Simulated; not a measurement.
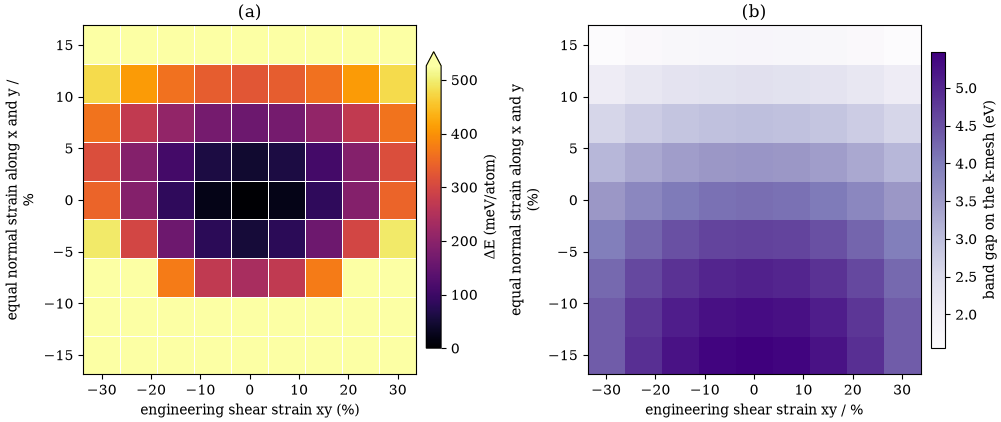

Al₂O₃ (Cmc2_1, No. 36; 10 atoms in the cell). The energy is mapped over two homogeneous strains (x along [1 0 0], y along [0 1 0], z along [0 0 1] of the conventional cell). First axis: engineering shear strain xy. Second axis: equal normal strain along x and y. Nothing is relaxed (fractional coordinates fixed). The scan uses a 9 × 9 grid; 45 points were computed and 36 follow by symmetry. Points are written as (first, second). All energies are given in meV/atom relative to the lowest grid point. Level of theory: DFT PBEsol, scalar-relativistic, plane waves, PAW. Settings: cutoff 520 eV, k-mesh 6×6×6, gaussian smearing 0.05 eV, no spin polarisation.

Panel (a) is the energy and panel (b) the computed band gap on the k-mesh on the same grid.

In the figure: one coloured cell a grid point, one colour for all values above the top of the scale.

**How does the band gap on the k-mesh vary over the map, and what is it at the lowest grid point?**

It runs from 1.55 eV at (−30.0 %, 15.00 %) to 5.48 eV at (0.0 %, −15.00 %). At the lowest grid point, (0.0 %, 0.00 %), it is 4.17 eV.

PAW datasets: the set soft_1.

The run behind this (10 atoms in its input) took 2.5 min of wall time on 4 threads of AMD EPYC 9R45 (Zen 5). The command was `dft run input.yaml --threads 4 --pin off --max-ram 8192MiB --backend cpu --events-out ev --progress --plain --runs-dir out`. The host was shared, so the time is rough. The program was a development build.
